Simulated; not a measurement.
## Density-of-states calculation of YNi₂B₂C (part 1 of 2)

The run: density-of-states calculation of YNi₂B₂C (6 atoms in the cell). Method and program: DFT PBE, spin-orbit coupling, plane waves, PAW.

The structure derives from a Materials Project entry. Figures and captions count atoms from 1; the log counts them from 0 in places.

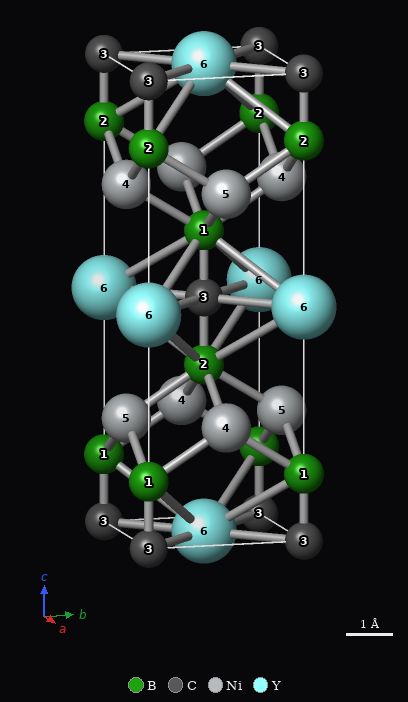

The input geometry (ball-and-stick view of the cell 2 times as large as that of the calculation, set on its symmetry axes, seen slightly off an axis; atoms are numbered from 1 in the order of the input). An atom can appear more than once, as a periodic image.

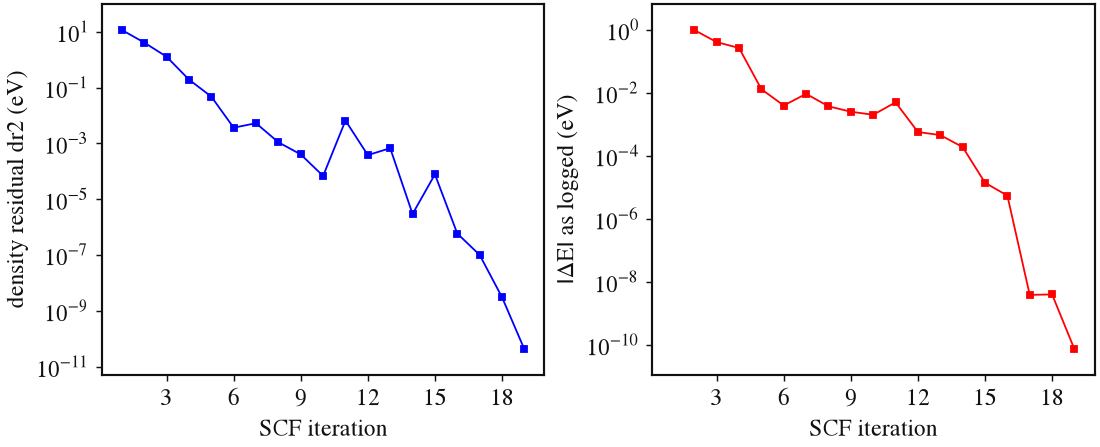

Convergence of the self-consistent field: density residual dr2 and size of the energy change against the SCF iteration. The residual falls unevenly and jumps up by a factor of two or more 2 times on the way down.

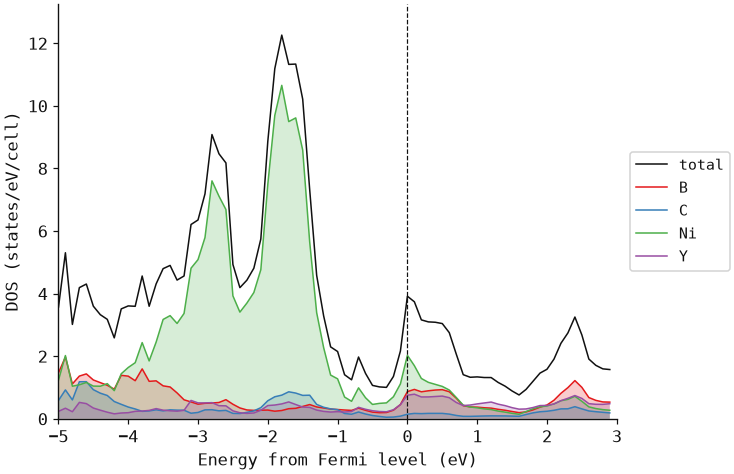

Density of states (projected on Löwdin-orthogonalised atomic shells), with energies from the Fermi level. There are states at the Fermi level: a metal at this level of theory.

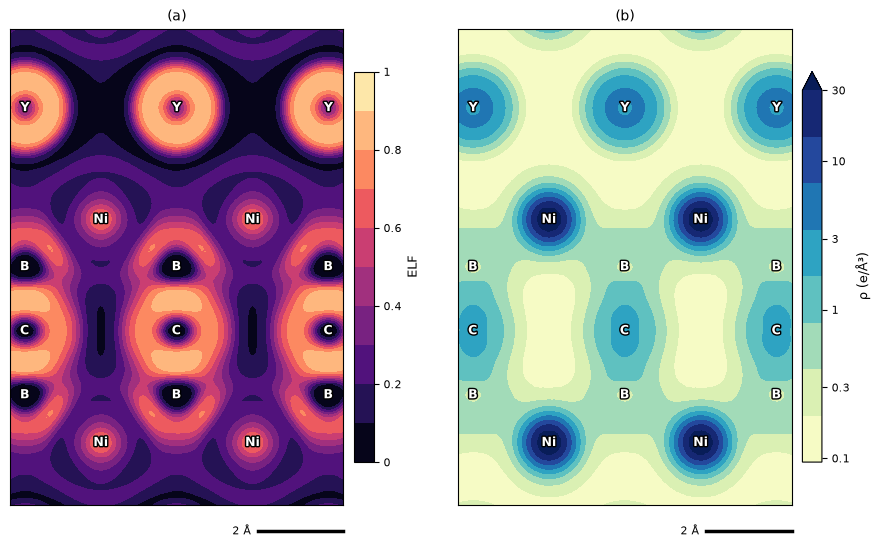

(a) ELF; (b) valence electron density on the (100) plane of the conventional cell. The section cuts through B, C, Ni and Y sites. B–C (1.50 Å): ρ is about 1.4 e/Å³ halfway; the ELF peaks at about 0.90 between the atoms, which marks a shared electron pair. Ni–B (2.09 Å): ρ is about 0.57 e/Å³ halfway; the ELF is about 0.35 at the midpoint. Away from the nuclei the density in this plane falls to 0.09 e/Å³ at its lowest. The strong features right at Ni and Y lie inside the PAW spheres (semicore, d or f shells) and say nothing about bonding. The plotted fields are those of the smooth pseudo-waves, so they aren't physical inside the PAW spheres.

These pictures come from the run below.

## Input file
```yaml
crystal:
  lattice:
    - [-1.7710349359, 1.7710349359, 5.2082528316]
    - [1.7710349359, -1.7710349359, 5.2082528316]
    - [1.7710349359, 1.7710349359, -5.2082528316]
  atoms:
    - { symbol: B, position: [0.1436042696, 0.1436042696, 0.0] }
    - { symbol: B, position: [0.8563957304, 0.8563957304, 0.0] }
    - { symbol: C, position: [0.0, 0.0, 0.0] }
    - { symbol: Ni, position: [0.75, 0.25, 0.5], spin: 0.8, spin_axis: [0.0, 0.0, 1.0] }
    - { symbol: Ni, position: [0.25, 0.75, 0.5], spin: 0.8, spin_axis: [0.0, 0.0, 1.0] }
    - { symbol: "Y", position: [0.5, 0.5, 0.0] }
basis:
  ecutwfc: 420
  ecutrho_ratio: 4
kpoints:
  mp_grid: { grid: [12, 12, 12] }
hamiltonian:
  xc: pbe
scf:
  occupations: { method: gaussian, width: 0.05 }
output:
  forces: true
  stress: true
  eigenvalues: true
  populations: true
  dos: { projected: true, de: 0.02 }
  write_density: true
  write_potential: true
  elf: true
  volumetric_format: npy
magnetization:
  noncollinear: true
  spin_orbit: true
```

Launched with:
```bash
dft run input.yaml --threads 4 --pin off --max-ram 7168MiB --backend cpu --events-out ev --progress --plain --runs-dir out
```

## What the program printed
```
Warning: output.stress: scf.convergence.dr2_threshold = 1e-7 eV (the SCF's general default) is looser than the 6e-10 eV advised for a printed stress (1e-10 eV for each atom of the cell: 6). What an SCF threshold leaves in a stress goes as its square root, and in the free energy as the threshold itself, and one threshold admits the most on a small cell: of the crystals measured, under no hybrid functional and no lock of the moments, on runs that ended without the residual-converged pass, on stresses that held no estimate of that error, the worst erred by over 100 MPa in a component at 1e-7 eV an atom and by under 5 at 1e-10. Set scf.convergence.dr2_threshold to 6e-10 eV or tighter. The threshold is an SCF's pass mark: one that does not reach it within its budget of iterations ends unconverged, or closes short of it on a stop that the run arms, and scf.convergence.dr2_threshold's page says what that costs each kind of run
Engine: dft, x86_64-unknown-linux-gnu
Pseudopotentials: kind: paw_fr
Pseudopotential: B, paw_fr, valence charge 3, recommended cutoff 420 eV (normal), B.paw#standard-fr
Pseudopotential: C, paw_fr, valence charge 4, recommended cutoff 420 eV (normal), C.paw#standard-fr
Pseudopotential: Ni, paw_fr, valence charge 18, recommended cutoff 420 eV (normal), Ni.paw#standard-fr
Pseudopotential: Y, paw_fr, valence charge 11, recommended cutoff 420 eV (normal), Y.paw#standard-fr
Functional definition: PBE
  parameter kappa = 0.804
  parameter beta = 0.06672455060314922
  exchange = pbe_x(kappa = kappa, mu = beta*pi^2/3)
  correlation = pbe_c(beta = beta)
Crystal: 6 atoms, lattice volume = 65.344 Å³
Basis set: ecut = 420 eV, 1297 PW (Γ), exchange–correlation on 80×80×80 points (8 copies of the dense FFT grid, shifted against one another)
Bands: 70, of which v1, the nominal top of the filled ones, is band 57 counted from 1 (56 counted from 0)
Symmetry: 8 space group operations + 8 with time reversal
Magnetic group: BNS 139.537 (UNI 1197), of the structure as read, at distance tolerance 4.0e-5 Å
k-points: 163 of 1728 (time reversal used)
Projection manifold: j_resolved (fully-relativistic pseudo-atomic orbitals)
Non-local potential: B, projectors of the file, l = 0: 2, l = 1: 4, l = 2: 2
Non-local potential: C, projectors of the file, l = 0: 2, l = 1: 4, l = 2: 2
Non-local potential: Ni, projectors of the file, l = 0: 3, l = 1: 4, l = 2: 6, l = 3: 2
Non-local potential: Y, projectors of the file, l = 0: 3, l = 1: 4, l = 2: 4, l = 3: 2
PAW form: soft (Blöchl's): semilocal exchange-correlation on the pseudo side does not see the compensation charge
PAW one-centre angular grid: B, 110 points (default); XC on 64 Gauss nodes
PAW one-centre angular grid: C, 110 points (default); XC on 64 Gauss nodes
PAW one-centre angular grid: Ni, 590 points (default); XC on 64 Gauss nodes
PAW one-centre angular grid: Y, 590 points (default); XC on 64 Gauss nodes
Initial density: superposition of atomic densities (chi_scale 0.1, normalization cell, long waves kept (reshape's long-wave potential 0.01 eV rms))
Starting moments: Σ|m| = 1.6 μB on 2 of 6 sites
Initial wavefunctions: pseudopotential atomic-orbital guess
Functional: x = pbe(κ = 0.804, μ = 0.2195149727645171), c = pbe(β = 0.06672455060314922)
```

Time and hardware: the PBE single point with spin-orbit coupling behind this (6 atoms in its input) needed 92 s of wall time on 4 threads of Intel Xeon Platinum 8488C (Sapphire Rapids), with a peak memory of 1.7 GiB. The host was shared with other jobs. The program was a development build.
